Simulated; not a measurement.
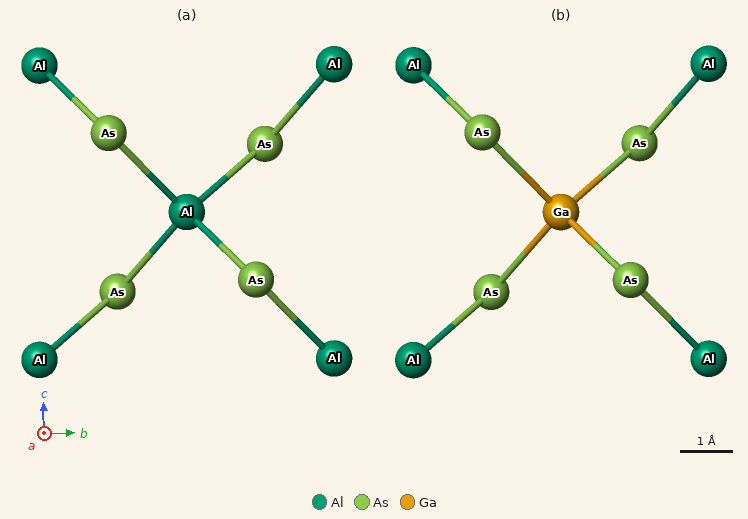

Left: perfect AlAs. Right: the same region with one point defect, after relaxing the atoms in a supercell of 32 sites. Style: ball-and-stick. Shown: the atoms within 4.6 Å of one point, in a slice 5.0 Å thick across the line of sight, from a free direction.

Computed with DFT PBE, scalar-relativistic, plane waves, PAW. (plane-wave cutoff 420 eV; k-point mesh 2 × 2 × 2; occupations gaussian; smearing width 0.01 eV; mesh shifted by (0.5, 0.5, 0.5); collinear spin) The cell is small and the k-mesh coarse, so the numbers are rough. A uniform background neutralises the charged cell. The axes drawn are those of the host's conventional cell.

Which defect is it?

An aluminium atom is replaced by gallium.

The charge state of the cell is +1.

How does the lattice respond?

In the host the Al atom has 4 As at 2.48 Å; the Ga atom ends with 4 As at 2.50 Å.

Run times: of two of the runs behind this (inputs of 32 atoms), the shorter needed 13 s of wall time and the longer 3.2 min, on 4 threads of Arm Neoverse V1 or Intel Xeon Platinum 8259CL (Skylake/Cascade Lake). The machines were shared with other jobs. The program was a development build.
